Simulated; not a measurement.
**Two runs on BaTiO₃**

System: BaTiO₃ (10 atoms in the cell).
Method of run 1: DFT with r2SCAN, PAW plane waves, no spin polarisation.

The structure derives from an entry of the Crystallography Open Database. Text and figures count atoms from 1; the logs count them from 0 in places.

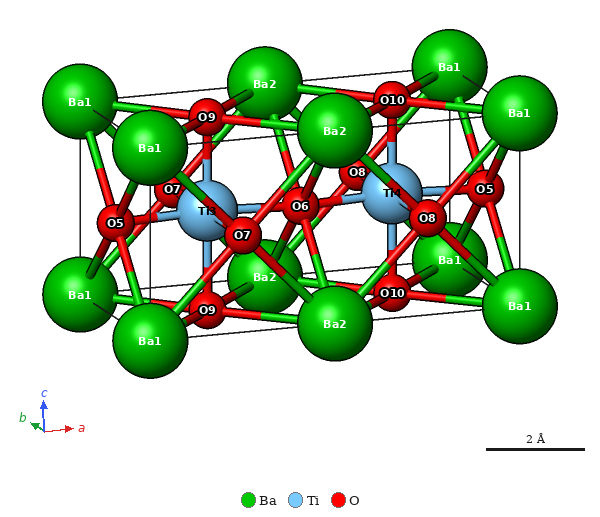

Fig. 1: The structure (ball-and-stick view of the cell of the calculation, seen slightly off an axis; atoms are numbered from 1 in the order of the input).

**Input, run 1**
```yaml
crystal:
  lattice:
    - [-8.06670129, 0.0, 0.0]
    - [0.0, -2.87212104, 2.88097921]
    - [0.0, 2.87212104, 2.88097921]
  atoms:
    - { symbol: Ba, position: [0.0, 0.0, 0.0] }
    - { symbol: Ba, position: [0.5, 0.0, 0.0] }
    - { symbol: Ti, position: [0.25, 0.5079, 0.5079] }
    - { symbol: Ti, position: [0.75, 0.5079, 0.5079] }
    - { symbol: O, position: [0.0, 0.4921, 0.4921] }
    - { symbol: O, position: [0.5, 0.4921, 0.4921] }
    - { symbol: O, position: [0.25, 0.99371, 0.50251] }
    - { symbol: O, position: [0.75, 0.99371, 0.50251] }
    - { symbol: O, position: [0.25, 0.50251, 0.99371] }
    - { symbol: O, position: [0.75, 0.50251, 0.99371] }
  symmetry: { tolerance: 0.0003 }
kpoints:
  mp_grid: { grid: [3, 5, 5], shift: [0, 0, 0] }
magnetization:
  spin_polarized: false
scf:
  occupations: { method: fermi_dirac }
hamiltonian:
  pseudopotentials: { kind: paw }
  xc: r2scan
basis:
  ecutwfc: 500
output:
  forces: true
  stress: true
  eigenvalues: true
```

Launched with:
```bash
dft run input.yaml --threads 1 --pin off --max-ram 2560MiB --backend cpu --events-out ev --progress --plain --runs-dir out
```

Hardware: 1 thread of Arm Neoverse V1, 24 GiB of memory available, shared host.

**Output, shortened to warnings, some set-up lines, iterations and results (run 1)**
```
Basis set: ecut = 500 eV, 3429 PW (Γ), exchange–correlation on 240×120×120 points (64 copies of the dense FFT grid, shifted against one another)
Symmetry: 8 space group operations
k-points: 18 of 75 (time reversal used)
Initial density: superposition of atomic densities (neutral atoms: chi_scale 0, normalization atom), corrected by the library's trained network
[...]
SCF iter   1: F=—  HF=-20367.299675 eV  |F-HF|=—  |Δ(HF+E_count)|=         —  Δρ=2.20e-2  dr2=8.35e-1  dr2_τ=4.51e-1  ethr=1.77e-3  ⟨swp⟩=6.6  Hψ=3821  notcnv=0
SCF iter   2: F=—  HF=-20367.475385 eV  |F-HF|=—  |Δ(HF+E_count)|=   1.76e-1  Δρ=1.23e-2  dr2=1.34e-1  dr2_τ=4.82e-2  ethr=1.04e-3  ⟨swp⟩=3.2  Hψ=1699  notcnv=0  defer=30
SCF iter   3: F=—  HF=-20367.457532 eV  |F-HF|=—  |Δ(HF+E_count)|=   1.79e-2  Δρ=3.66e-3  dr2=1.26e-2  dr2_τ=8.97e-4  ethr=1.67e-4  ⟨swp⟩=2.0  Hψ=1344  notcnv=0  defer=30
SCF iter   4: F=—  HF=-20367.455704 eV  |F-HF|=—  |Δ(HF+E_count)|=   1.83e-3  Δρ=1.55e-3  dr2=2.39e-3  dr2_τ=3.69e-4  ethr=1.58e-5  ⟨swp⟩=2.0  Hψ=1392  notcnv=0  defer=30
SCF iter   5: F=—  HF=-20367.455378 eV  |F-HF|=—  |Δ(HF+E_count)|=   3.26e-4  Δρ=3.19e-4  dr2=1.08e-4  dr2_τ=8.56e-6  ethr=2.98e-6  ⟨swp⟩=2.4  Hψ=1301  notcnv=0  defer=30
SCF iter   6: F=—  HF=-20367.455385 eV  |F-HF|=—  |Δ(HF+E_count)|=   6.77e-6  Δρ=7.76e-5  dr2=9.48e-6  dr2_τ=6.08e-7  ethr=1.36e-7  ⟨swp⟩=2.5  Hψ=1455  notcnv=0  defer=30
SCF iter   7: F=—  HF=-20367.455378 eV  |F-HF|=—  |Δ(HF+E_count)|=   7.31e-6  Δρ=4.12e-5  dr2=1.91e-6  dr2_τ=2.36e-7  ethr=1.19e-8  ⟨swp⟩=2.0  Hψ=1380  notcnv=0  defer=30
SCF iter   8: F=—  HF=-20367.455377 eV  |F-HF|=—  |Δ(HF+E_count)|=   3.19e-7  Δρ=9.83e-6  dr2=1.36e-7  dr2_τ=1.26e-8  ethr=2.39e-9  ⟨swp⟩=2.0  Hψ=1390  notcnv=0  defer=30
SCF iter   9: F=-20367.455377 eV  HF=-20367.455377 eV  |F-HF|=3.53e-10  |Δ(HF+E_count)|=   1.36e-8  Δρ=9.30e-7  dr2=6.42e-10  dr2_τ=1.26e-10  ethr=1.25e-10  ⟨swp⟩=8.6  …
SCF 1 converged in 9 iterations: F = -20367.455377 eV  dr2 = 6.42e-10
SCF converged after 9 iterations
Free energy (F): -20367.455377 eV
Harris-Foulkes:  -20367.455377 eV  (|F-HF|=3.53e-10)
Internal energy: -20367.455359 eV  (E = F + TS)
E sigma→0 (E₀):  -20367.455368 eV
Entropy (-TS):   -0.000019 eV (-0.002 meV/atom)
Fermi energy:    10.522447 eV
--- Per-component energies (eV) ---
  E_band       = -394.115068
  E_kinetic    = 1937.735808
  E_local      = -4285.165954  (includes V_loc(G=0)·N_el)
  E_nonlocal   = 398.068450
  E_hartree    = 1663.168683
  E_xc         = -948.128950
  E_vxc        = -1205.131664  (∫ρ·V_xc dr)
  E_paw        = -13568.351162  (= ΣΔE_a)
  E_vpaw       = -639.595126  (= ΣTr[D̂ρ^β])
  E_aug_tail   = 0.005951  (compensation charges beyond the density's cutoff)
  E_vtau       = 73.630326  (kinetic-family band-sum trace: ∫τ·v_τ [+ j·A + Jᵃ·Aᵃ] dr)
  E_ewald      = -5564.230456
  E_core_change = -0.557728  (= ΣΔE_core)
  E_smearing   = -0.000019  (= −TS)
  E_closure    = 0.000000  (closes the sum)
  Σ components = -20367.455377   (vs F -20367.455377, Δ=0.00e0)
--- Forces (eV/Å), atoms counted from 1 ---
  atom   1  Ba     0.00000000    -0.00000000     0.08971981
  atom   2  Ba     0.00000000    -0.00000000     0.08971981
  atom   3  Ti     0.00000000    -0.00000000     0.35555977
  atom   4  Ti     0.00000000    -0.00000000     0.35555977
  atom   5  O      0.00000000    -0.00000000     0.13151762
  atom   6  O      0.00000000    -0.00000000     0.13151762
  atom   7  O      0.00000000     0.12737754    -0.28833347
  atom   8  O      0.00000000     0.12737754    -0.28833347
  atom   9  O      0.00000000    -0.12737754    -0.28833347
  atom  10  O      0.00000000    -0.12737754    -0.28833347
  max |Σ_I F_I| component: 2.61e-4 eV/Å
--- Stress (GPa, compression-positive) ---
       -6.625801       0.000000      -0.000000
        0.000000      -7.158732       0.000000
       -0.000000       0.000000      -7.845163
  P = ⅓ Tr σ = -7.2099 GPa (-72.099 kbar)
```

For run 2 the input was changed thus:
```diff
+accuracy: medium
```

Predict how the results change.

The energy doesn't change within 0.01 meV per atom. The number of SCF iterations is the same.

**Output, shortened to warnings, some set-up lines, iterations and results (run 2)**
```
Basis set: ecut = 500 eV, 3429 PW (Γ), exchange–correlation on 240×120×120 points (64 copies of the dense FFT grid, shifted against one another)
Symmetry: 8 space group operations
k-points: 18 of 75 (time reversal used)
Initial density: superposition of atomic densities (neutral atoms: chi_scale 0, normalization atom), corrected by the library's trained network
[...]
SCF iter   1: F=—  HF=-20367.299675 eV  |F-HF|=—  |Δ(HF+E_count)|=         —  Δρ=2.20e-2  dr2=8.35e-1  dr2_τ=4.51e-1  ethr=1.77e-3  ⟨swp⟩=6.6  Hψ=3821  notcnv=0
SCF iter   2: F=—  HF=-20367.475385 eV  |F-HF|=—  |Δ(HF+E_count)|=   1.76e-1  Δρ=1.23e-2  dr2=1.34e-1  dr2_τ=4.82e-2  ethr=1.04e-3  ⟨swp⟩=3.2  Hψ=1699  notcnv=0  defer=30
SCF iter   3: F=—  HF=-20367.457532 eV  |F-HF|=—  |Δ(HF+E_count)|=   1.79e-2  Δρ=3.66e-3  dr2=1.26e-2  dr2_τ=8.97e-4  ethr=1.67e-4  ⟨swp⟩=2.0  Hψ=1344  notcnv=0  defer=30
SCF iter   4: F=—  HF=-20367.455704 eV  |F-HF|=—  |Δ(HF+E_count)|=   1.83e-3  Δρ=1.55e-3  dr2=2.39e-3  dr2_τ=3.69e-4  ethr=1.58e-5  ⟨swp⟩=2.0  Hψ=1392  notcnv=0  defer=30
SCF iter   5: F=—  HF=-20367.455378 eV  |F-HF|=—  |Δ(HF+E_count)|=   3.26e-4  Δρ=3.19e-4  dr2=1.08e-4  dr2_τ=8.56e-6  ethr=2.98e-6  ⟨swp⟩=2.4  Hψ=1301  notcnv=0  defer=30
SCF iter   6: F=—  HF=-20367.455385 eV  |F-HF|=—  |Δ(HF+E_count)|=   6.77e-6  Δρ=7.76e-5  dr2=9.48e-6  dr2_τ=6.08e-7  ethr=1.36e-7  ⟨swp⟩=2.5  Hψ=1455  notcnv=0  defer=30
SCF iter   7: F=—  HF=-20367.455378 eV  |F-HF|=—  |Δ(HF+E_count)|=   7.31e-6  Δρ=4.12e-5  dr2=1.91e-6  dr2_τ=2.36e-7  ethr=1.19e-8  ⟨swp⟩=2.0  Hψ=1380  notcnv=0  defer=30
SCF iter   8: F=—  HF=-20367.455377 eV  |F-HF|=—  |Δ(HF+E_count)|=   3.19e-7  Δρ=9.83e-6  dr2=1.36e-7  dr2_τ=1.26e-8  ethr=2.39e-9  ⟨swp⟩=2.0  Hψ=1390  notcnv=0  defer=30
SCF iter   9: F=-20367.455377 eV  HF=-20367.455377 eV  |F-HF|=3.53e-10  |Δ(HF+E_count)|=   1.36e-8  Δρ=9.30e-7  dr2=6.42e-10  dr2_τ=1.26e-10  ethr=1.25e-10  ⟨swp⟩=8.6  …
SCF 1 converged in 9 iterations: F = -20367.455377 eV  dr2 = 6.42e-10
SCF converged after 9 iterations
Free energy (F): -20367.455377 eV
Harris-Foulkes:  -20367.455377 eV  (|F-HF|=3.53e-10)
Internal energy: -20367.455359 eV  (E = F + TS)
E sigma→0 (E₀):  -20367.455368 eV
Entropy (-TS):   -0.000019 eV (-0.002 meV/atom)
Fermi energy:    10.522447 eV
--- Per-component energies (eV) ---
  E_band       = -394.115068
  E_kinetic    = 1937.735808
  E_local      = -4285.165954  (includes V_loc(G=0)·N_el)
  E_nonlocal   = 398.068450
  E_hartree    = 1663.168683
  E_xc         = -948.128950
  E_vxc        = -1205.131664  (∫ρ·V_xc dr)
  E_paw        = -13568.351162  (= ΣΔE_a)
  E_vpaw       = -639.595126  (= ΣTr[D̂ρ^β])
  E_aug_tail   = 0.005951  (compensation charges beyond the density's cutoff)
  E_vtau       = 73.630326  (kinetic-family band-sum trace: ∫τ·v_τ [+ j·A + Jᵃ·Aᵃ] dr)
  E_ewald      = -5564.230456
  E_core_change = -0.557728  (= ΣΔE_core)
  E_smearing   = -0.000019  (= −TS)
  E_closure    = 0.000000  (closes the sum)
  Σ components = -20367.455377   (vs F -20367.455377, Δ=0.00e0)
--- Forces (eV/Å), atoms counted from 1 ---
  atom   1  Ba     0.00000000    -0.00000000     0.08971981
  atom   2  Ba     0.00000000    -0.00000000     0.08971981
  atom   3  Ti     0.00000000    -0.00000000     0.35555977
  atom   4  Ti     0.00000000    -0.00000000     0.35555977
  atom   5  O      0.00000000    -0.00000000     0.13151762
  atom   6  O      0.00000000    -0.00000000     0.13151762
  atom   7  O      0.00000000     0.12737754    -0.28833347
  atom   8  O      0.00000000     0.12737754    -0.28833347
  atom   9  O      0.00000000    -0.12737754    -0.28833347
  atom  10  O      0.00000000    -0.12737754    -0.28833347
  max |Σ_I F_I| component: 2.61e-4 eV/Å
--- Stress (GPa, compression-positive) ---
       -6.625801       0.000000      -0.000000
        0.000000      -7.158732       0.000000
       -0.000000       0.000000      -7.845163
  P = ⅓ Tr σ = -7.2099 GPa (-72.099 kbar)
```

**The two runs side by side**

```csv
quantity,run 1,run 2
outcome,converged,converged
free energy per atom (eV),−2036.7455,−2036.7455
pressure (GPa),−7.21,−7.21
largest force (eV/Å),0.356,0.356
SCF iterations,9,9
irreducible k-points,18,18
plane waves at Γ,3429,3429
wall time (shared host),35 s,35 s
```

For both runs: The cell is under a tension of 7.2 GPa at this level, so it is not at its volume of zero pressure.
